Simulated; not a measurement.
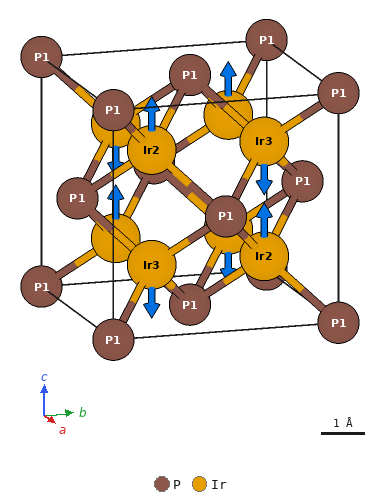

Lattice vibrations of solid PIr2 at 1.02 times its rest volume, space group Fm-3m (No. 225), at the zone centre. The optical levels lie at 175 (×3), 312 (×3) cm⁻¹. One mode is drawn. The blue arrows are the displacements of the atoms (eigenvector over the root of the mass), of arbitrary overall length and sign. A ball-and-stick model of the conventional cell (4 times the calculation's cell), seen slightly off an axis. Lengths and directions refer to the drawn axes.

These are results of DFT PBEsol, scalar-relativistic, plane waves, PAW, not measurements. Settings: plane-wave cutoff 420 eV; k-point mesh 14 × 14 × 14; occupations fermi dirac; smearing width 0.15 eV; no spin polarisation.

The frequencies depend somewhat on the k-mesh and the smearing.

To which level does it belong?

Answer. The level at 175 cm⁻¹. This is the T₂g mode (triply degenerate; one member of the set is drawn), the lowest optical level, Raman-active by symmetry. The P atoms stay at rest; all motion is along c; atoms of one kind move against one another, with no net shift of their sublattice.

The PBEsol phonon run behind this took 82 s on one thread of Arm Neoverse V1, with a peak memory of 0.94 GiB. The command was `dft run input.yaml --threads 1 --pin off --max-ram 3072MiB --backend cpu --events-out ev --progress --plain --runs-dir out`. The host was shared, and the program was a development build.
